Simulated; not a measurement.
The coordinates of a crystal:

```
Li Ti Te
1.0
     3.55352    0.00000    0.00000
    -1.77676    3.07744    0.00000
     0.00000    0.00000    6.10749
Li Ti Te
1 1 2
Direct
  0.00000 0.00000 0.50000
  0.00000 0.00000 0.00000
  0.33333 0.66667 0.23864
  0.66667 0.33333 0.76136
```

Q: Give a crystallographic description of this input.

A: Composition: LiTiTe2. It takes space group P-3m1 (No. 164) on a primitive hexagonal lattice. The cell holds 4 atoms (1 Li, 1 Ti, 2 Te), Z = 1. The polyhedra are TiTe6 octahedra; they share edges. The Li atoms are each bonded to six Te in an octahedral arrangement at 2.60 Å. The neighbours of Ti are six Te in an octahedral arrangement at 2.52 Å. Te is linked to three Li and three Ti in a distorted trigonal prismatic arrangement (2.60 Å to Li, 2.52 Å to Ti). With all bonds counted the structure is a three-dimensional framework. Leaving out the bonds to Li, what remains is TiTe2 layers parallel to (001).

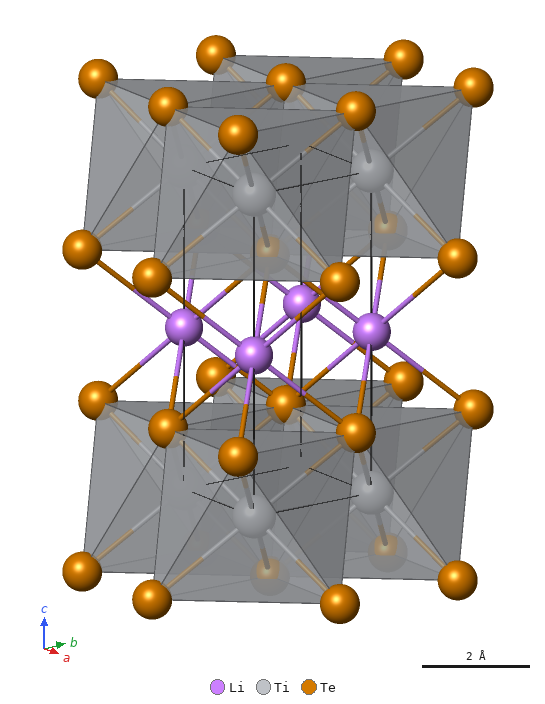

We look at a polyhedral model of the crystal slightly off an axis. The parallelepiped is the conventional unit cell. Some neighbours outside the box are added.

Provenance: a structure listed in the Materials Project. The cell was then strained or its atoms displaced on purpose. A calculation with the program used it as input.

At this level of theory the run's own cell isn't at rest (compressed, at 38 GPa and force components up to 3.4 eV/Å), so its distances can differ from those at equilibrium, the more so the softer the solid.

Timing: the run behind this (4 atoms in its input) took 9.8 s of wall time on 2 threads of Arm Neoverse V2, with a peak memory of 0.49 GiB. Launch command: `dft run input.yaml --threads 2 --pin off --max-ram 6144MiB --backend cpu --events-out ev --progress --plain --runs-dir out`. The host was shared with other jobs. The program was a development build.
